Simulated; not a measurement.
**Run report: GeSi₇, band-structure calculation**

System: GeSi₇ (P-43m, 8 atoms in the cell).
Method: DFT, PBE, plane waves, PAW, no spin polarisation.

The structure derives from a Materials Project entry. The geometry comes from this level: r2SCAN. Figures and captions count atoms from 1; the log counts them from 0 in places.

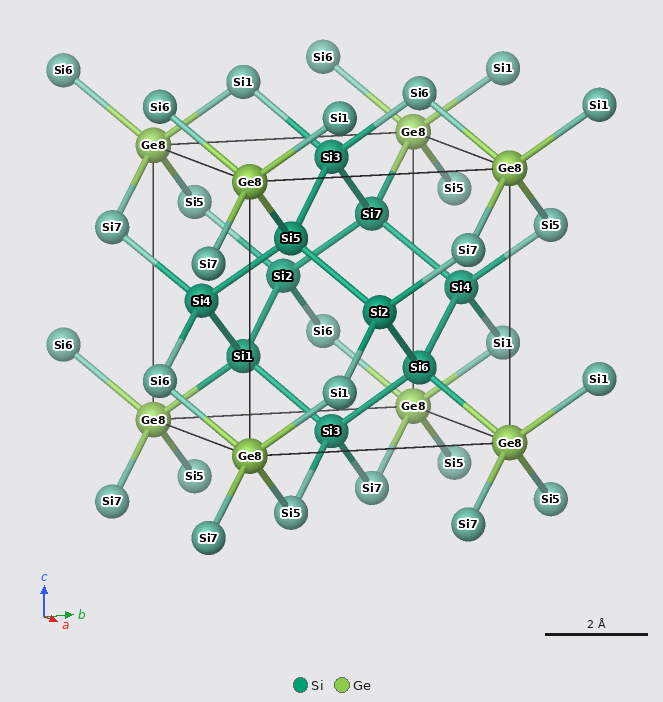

The structure (ball-and-stick view of the cell of the calculation, seen slightly off an axis; neighbours outside the cell are drawn fainter; atoms are numbered from 1 in the order of the input). An atom can appear more than once, as a periodic image. Near neighbours in the periodic cell (some may lie outside the picture): Si has 1 Ge at 2.39 Å and 3 Si at 2.36 Å; Si has 4 Si at 2.36 Å; Ge has 4 Si at 2.39 Å.

Input
```yaml
crystal:
  lattice:
    - [5.4684065189, 0.0, 0.0]
    - [0.0, 5.4684065189, 0.0]
    - [0.0, 0.0, 5.4684065189]
  atoms:
    - { symbol: Si, position: [0.252491647, 0.252491647, 0.252491647] }
    - { symbol: Si, position: [0.0, 0.5, 0.5] }
    - { symbol: Si, position: [0.5, 0.5, 0.0] }
    - { symbol: Si, position: [0.5, 0.0, 0.5] }
    - { symbol: Si, position: [0.747508353, 0.252491647, 0.747508353] }
    - { symbol: Si, position: [0.747508353, 0.747508353, 0.252491647] }
    - { symbol: Si, position: [0.252491647, 0.747508353, 0.747508353] }
    - { symbol: Ge, position: [0.0, 0.0, 0.0] }
kpoints:
  mp_grid: { grid: [6, 6, 6] }
  band_path:
    path:
      - [[0.0, 0.0, 0.0], [-1.119328760322e-51, 0.5, -1.878358226383e-34], [0.5, 0.5, -4.343703398512e-34], [0.0, 0.0, 0.0], [0.5, 0.5, 0.5], [-1.119328760322e-51, 0.5, -1.878358226383e-34]]
      - [[0.5, 0.5, 0.5], [0.5, 0.5, -4.343703398512e-34]]
    npoints: 10
hamiltonian:
  xc: pbe
scf:
  occupations: { method: fermi_dirac, width: 0.02 }
  n_extra_bands: 6
output:
  forces: true
  stress: true
  eigenvalues: true
  write_density: true
  write_potential: true
  elf: true
  volumetric_format: npy
```

Hardware: 4 threads of Intel Xeon @ 2.50GHz (Skylake/Cascade Lake), 192 GiB of memory available, shared host.

Run as:
```bash
dft run input.yaml --threads 4 --pin off --max-ram 5529MiB --backend cpu --events-out ev --progress --plain --runs-dir out
```

What the program printed
```
scf.n_extra_bands = 6 over 21 filled bands (N_el = 42.0): the run solves 27 bands
Engine: dft, x86_64-unknown-linux-gnu
Pseudopotentials: kind: paw
Pseudopotential: Si, paw, valence charge 4, recommended cutoff 420 eV (normal), Si.paw
Pseudopotential: Ge, paw, valence charge 14, recommended cutoff 420 eV (normal), Ge.paw
Functional definition: PBE
  parameter kappa = 0.804
  parameter beta = 0.06672455060314922
  exchange = pbe_x(kappa = kappa, mu = beta*pi^2/3)
  correlation = pbe_c(beta = beta)
Crystal: 8 atoms, lattice volume = 163.524 Å³
Basis set: ecut = 420 eV, 3191 PW (Γ), exchange–correlation on 80×80×80 points (8 copies of the dense FFT grid, shifted against one another)
Bands: 27, of which v1, the nominal top of the filled ones, is band 21 counted from 1 (20 counted from 0)
Symmetry: 24 space group operations
Space group: P-43m (ITA 215), of the structure as read, at distance tolerance 5.5e-5 Å
k-points: 20 of 216 (time reversal used)
Non-local potential: Si, projectors of the file, l = 0: 2, l = 1: 2, l = 2: 2
Non-local potential: Ge, projectors of the file, l = 0: 2, l = 1: 2, l = 2: 3, l = 3: 1
PAW form: soft (Blöchl's): semilocal exchange-correlation on the pseudo side does not see the compensation charge
PAW one-centre angular grid: Si, 110 points (default); XC on 64 Gauss nodes
PAW one-centre angular grid: Ge, 590 points (default); XC on 64 Gauss nodes
Initial density: superposition of atomic densities (neutral atoms: chi_scale 0, normalization atom), corrected by the library's trained network
Initial wavefunctions: pseudopotential atomic-orbital guess
Functional: x = pbe(κ = 0.804, μ = 0.2195149727645171), c = pbe(β = 0.06672455060314922)
SCF iter   1: F=—  HF=-8745.577432 eV  |F-HF|=—  |Δ(HF+E_count)|=         —  Δρ=1.16e-3  dr2=1.60e-3  ethr=1.77e-3  ⟨swp⟩=7.1  Hψ=2778  notcnv=0  defer=1
preconditioner: auto → Resta (q_TF=auto, 2.175 Å⁻¹)  ε∞=5.7  [insulator: Δε(μ)=0.407 eV  Ē_g=7.603 eV  σ=0.020 eV  W_gap=1.00  n_scr=26 (ndim 8)  ℏωp=16.4 eV  f_vac=0.000  D(μ)=0.00/eV (n_scr^D=0)  ε∞_Penn≈5.7]
SCF iter   2: F=—  HF=-8745.577709 eV  |F-HF|=—  |Δ(HF+E_count)|=   2.77e-4  Δρ=7.12e-4  dr2=5.77e-4  ethr=3.81e-6  ⟨swp⟩=2.2  Hψ=1169  notcnv=0  defer=19
SCF iter   3: F=—  HF=-8745.577850 eV  |F-HF|=—  |Δ(HF+E_count)|=   1.41e-4  Δρ=2.86e-4  dr2=1.24e-4  ethr=1.37e-6  ⟨swp⟩=2.6  Hψ=916  notcnv=0  defer=19
SCF iter   4: F=—  HF=-8745.577870 eV  |F-HF|=—  |Δ(HF+E_count)|=   2.04e-5  Δρ=1.00e-4  dr2=1.43e-5  ethr=2.94e-7  ⟨swp⟩=3.0  Hψ=928  notcnv=0  defer=19
SCF iter   5: F=—  HF=-8745.577913 eV  |F-HF|=—  |Δ(HF+E_count)|=   4.28e-5  Δρ=2.68e-5  dr2=1.33e-6  ethr=3.40e-8  ⟨swp⟩=2.0  Hψ=921  notcnv=0  defer=19
SCF iter   6: F=-8745.577914 eV  HF=-8745.577914 eV  |F-HF|=3.56e-8  |Δ(HF+E_count)|=   1.26e-6  Δρ=7.29e-6  dr2=4.80e-8  ethr=2.38e-10  ⟨swp⟩=11.3  Hψ=4114  notcnv=0
SCF 1 converged in 6 iterations: F = -8745.577914 eV  dr2 = 4.80e-8
  greatest PAW one-centre occupation: 0.998 electrons in one spin orbital (limit 2), on the Ge atom at site 7 (counted from 0), in its partial waves of l = 2
```

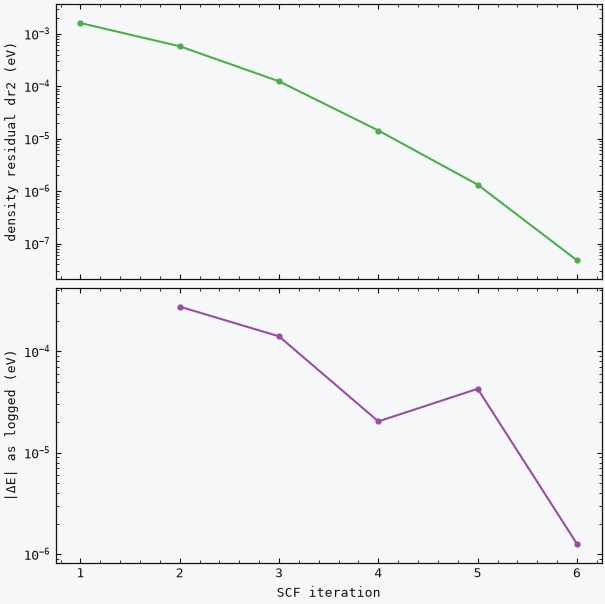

Convergence of the self-consistent field: density residual dr2 and size of the energy change against the SCF iteration. The residual falls at every step.

```
NSCF: frozen V_eff on 62 k-points
SCF converged after 6 iterations
Free energy (F): -8745.577914 eV
Harris-Foulkes:  -8745.577914 eV  (|F-HF|=3.56e-8)
Internal energy: -8745.577914 eV  (E = F + TS)
E sigma→0 (E₀):  -8745.577914 eV
Entropy (-TS):   -0.000000 eV (-0.000 meV/atom)
Fermi energy:    6.711322 eV
--- Per-component energies (eV) ---
  E_band       = -132.011707
  E_kinetic    = 393.713976
  E_local      = -3221.262487  (includes V_loc(G=0)·N_el)
  E_nonlocal   = 600.777516
  E_hartree    = 1408.926571
  E_xc         = -461.813418
  E_vxc        = -391.747862  (∫ρ·V_xc dr)
  E_paw        = -5609.891124  (= ΣΔE_a)
  E_vpaw       = -331.358780  (= ΣTr[D̂ρ^β])
  E_aug_tail   = 0.000237  (compensation charges beyond the density's cutoff)
  E_ewald      = -1856.029185
  E_smearing   = -0.000000  (= −TS)
  E_closure    = 0.000000  (closes the sum)
  Σ components = -8745.577914   (vs F -8745.577914, Δ=0.00e0)
--- Forces (eV/Å), atoms counted from 1 ---
  atom   1  Si     0.03902301     0.03902301     0.03902301
  atom   2  Si    -0.00000000     0.00000000     0.00000000
  atom   3  Si    -0.00000000     0.00000000    -0.00000000
  atom   4  Si    -0.00000000    -0.00000000    -0.00000000
  atom   5  Si    -0.03902301     0.03902301    -0.03902301
  atom   6  Si    -0.03902301    -0.03902301     0.03902301
  atom   7  Si     0.03902301    -0.03902301    -0.03902301
  atom   8  Ge    -0.00000000     0.00000000    -0.00000000
  max |Σ_I F_I| component: 1.50e-16 eV/Å
--- Stress (GPa, compression-positive) ---
        1.573199      -0.000000       0.000000
       -0.000000       1.573199      -0.000000
        0.000000      -0.000000       1.573199
  P = ⅓ Tr σ = 1.5732 GPa (15.732 kbar)
--- Band table (eV; the first three rows and the last of 20) ---
  k-point 0: bands = ["-17.6265", "-17.6265", "-17.6265", "-17.6016", "-17.6016", "-5.5438", "-1.8961", "-1.3544", "-1.3544", "-1.3308", "-1.3308", "-1.3308", "3.6050", "3.6050", "3.6050", "3.6590", "3.6590", "3.6590", "6.4977", "6.4977", "6.4977", "6.9028", "7.2760", "7.2760", "7.2760", "7.3403", "7.3403"]
  k-point 1: bands = ["-17.6265", "-17.6265", "-17.6265", "-17.6016", "-17.6015", "-5.4246", "-2.6692", "-1.6660", "-1.3205", "-1.2931", "-1.2931", "-0.0692", "3.3309", "3.3330", "3.3330", "3.3446", "3.7437", "3.7437", "5.7387", "6.0723", "6.0723", "7.0486", "7.5761", "7.8443", "7.8700", "7.8700", "7.9205"]
  k-point 2: bands = ["-17.6265", "-17.6265", "-17.6265", "-17.6016", "-17.6015", "-5.0706", "-3.6619", "-1.6087", "-1.2482", "-1.2124", "-1.2124", "1.3590", "2.8585", "2.8585", "2.8585", "2.8868", "4.0689", "4.0689", "4.3531", "5.3081", "5.3081", "7.2140", "8.1679", "8.5123", "9.1814", "9.2751", "9.2751"]
  k-point 19: bands = ["-17.6266", "-17.6266", "-17.6266", "-17.6014", "-17.6014", "-3.5812", "-3.1410", "-3.1410", "-3.1410", "-0.7152", "-0.4403", "-0.4403", "-0.4403", "5.1742", "5.1742", "5.2226", "5.2226", "5.2226", "5.4081", "5.4081", "5.4081", "7.5220", "7.9619", "7.9619", "7.9619", "9.7344", "9.7344"]
```

File v_z.tsv
```
# z_ang	v_es[eV]	v_tot[eV]
# format = dft-planar-average/11
# xc	pbe
# density_cutoff_ev	1680
# datasets	Si=:simpson_from_first_knot:soft	Ge=:simpson_from_first_knot:soft
# lattice	5.468406519	0.000000000	0.000000000
# lattice	0.000000000	5.468406519	0.000000000
# lattice	0.000000000	0.000000000	5.468406519
# sites	8
# site	14	1.380726968	1.380726968	1.380726968
# site	14	0.000000000	2.734203259	2.734203259
# site	14	2.734203259	2.734203259	0.000000000
# site	14	2.734203259	0.000000000	2.734203259
# site	14	4.087679550	1.380726968	4.087679550
# site	14	4.087679550	4.087679550	1.380726968
# site	14	1.380726968	4.087679550	4.087679550
# site	32	0.000000000	0.000000000	0.000000000
0.000000	1.145858e0	-8.548450e0
0.136710	1.307145e0	-8.361184e0
0.273420	1.745397e0	-7.843738e0
0.410130	2.334075e0	-7.118580e0
0.546841	2.887125e0	-6.408462e0
0.683551	3.098416e0	-6.088511e0
0.820261	2.808294e0	-6.374680e0
0.956971	2.137896e0	-7.146762e0
1.093681	1.367978e0	-8.042083e0
1.230391	7.748856e-1	-8.721648e0
1.367102	5.226338e-1	-9.011477e0
1.503812	6.727412e-1	-8.847176e0
1.640522	1.180326e0	-8.273298e0
1.777232	1.914284e0	-7.419004e0
1.913942	2.638677e0	-6.558792e0
2.050652	2.969299e0	-6.164563e0
2.187363	2.695428e0	-6.497895e0
2.324073	1.992051e0	-7.341578e0
2.460783	1.243160e0	-8.223127e0
2.597493	7.018088e-1	-8.844697e0
2.734203	5.028013e-1	-9.070355e0
2.870913	7.018088e-1	-8.844697e0
3.007624	1.243160e0	-8.223127e0
3.144334	1.992051e0	-7.341578e0
3.281044	2.695428e0	-6.497895e0
3.417754	2.969299e0	-6.164563e0
3.554464	2.638677e0	-6.558792e0
3.691174	1.914284e0	-7.419004e0
3.827885	1.180326e0	-8.273298e0
3.964595	6.727412e-1	-8.847176e0
4.101305	5.226338e-1	-9.011477e0
4.238015	7.748856e-1	-8.721648e0
4.374725	1.367978e0	-8.042083e0
4.511435	2.137896e0	-7.146762e0
4.648146	2.808294e0	-6.374680e0
4.784856	3.098416e0	-6.088511e0
4.921566	2.887125e0	-6.408462e0
5.058276	2.334075e0	-7.118580e0
5.194986	1.745397e0	-7.843738e0
5.331696	1.307145e0	-8.361184e0
```

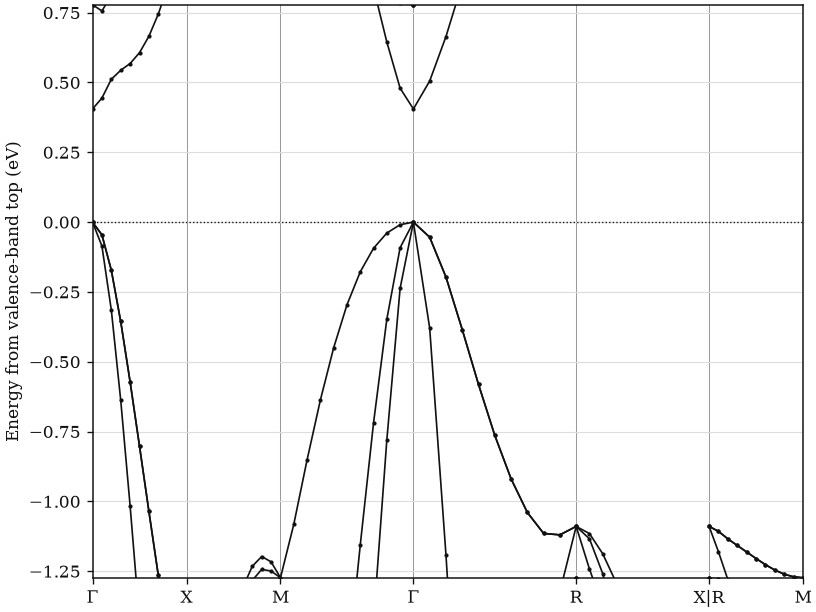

Band structure along Γ–X–M–Γ–R–X|R–M, with energies from the valence-band top. There is a gap of 0.41 eV on this path, direct, at Γ.

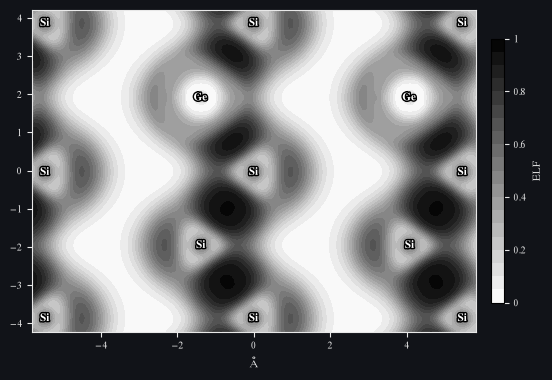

Electron localisation function on the (011̄) plane of the conventional cell. Si–Si (2.36 Å): the ELF peaks at about 0.95 between the atoms, which marks a covalent bond. Si–Ge (2.39 Å): the ELF peaks at about 0.95 between the atoms, which marks a shared electron pair. In a PAW calculation such maps are meaningful between the atoms, not at the nuclei.

Key numbers

| quantity | value |
| --- | --- |
| outcome | converged |
| space group (tolerance 0.01 Å) | P-43m (215) |
| electrons treated | 42 |
| free energy | −8745.5779 eV |
| Fermi energy | 6.711 eV |
| band gap | 0.41 eV |
| pressure | 1.57 GPa |
| largest force (length of the vector) | 0.068 eV/Å |
| wall time | 7.7 s (CPU time 28 s) |
| peak memory | 0.58 GiB |
